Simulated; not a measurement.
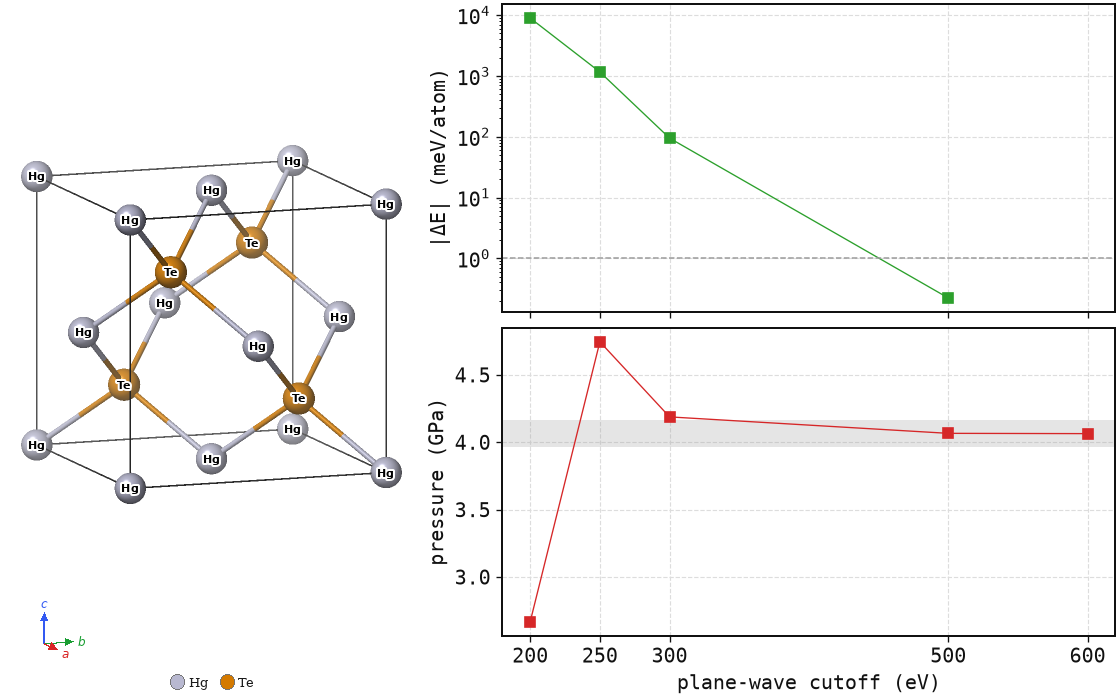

Beside the plot: the structure in its conventional cell.

One cell, run at 5 values of the plane-wave cutoff (density cutoff scaled with it).
The run: HgTe (F-43m, 2 atoms in the cell), by DFT, PBE, PAW with the program's default frozen-core files, scalar-relativistic; 9×9×9 k-mesh, Fermi–Dirac smearing of 0.05 eV.
ΔE is the free energy less its value at the largest setting, 600 eV.
Dashed lines or grey bands mark the tolerance: 1 meV/atom and 0.1 GPa.
The pressure holds the program's Pulay correction for the finite basis; without it, low cutoffs would be much further off.

What is enough for the free energy to 1 meV/atom?

The free energy is within 1 meV/atom of the largest setting's value from 500 eV on. It is off by 8900 meV/atom at 200 eV, 1200 meV/atom at 250 eV and 95 meV/atom at 300 eV (always above it). The smaller bases give higher energies, which fall towards the limit as the basis grows.

How does the pressure behave (tolerance 0.1 GPa)?

The pressure is within 0.1 GPa of the largest setting's value from 500 eV on. It is 2.7 GPa at 200 eV, 4.7 GPa at 250 eV, 4.2 GPa at 300 eV and 4.1 GPa at 600 eV.

Time and hardware: 5 timed runs behind this (inputs of 2 atoms) needed 3.9 to 6.6 s of wall time each (median 4.3 s), on one thread (processor not recorded). Launch command: `dft run input.yaml --threads 1 --pin off --max-ram 2048MiB --backend cpu --events-out ev --progress --plain --runs-dir out`. The program was a development build.
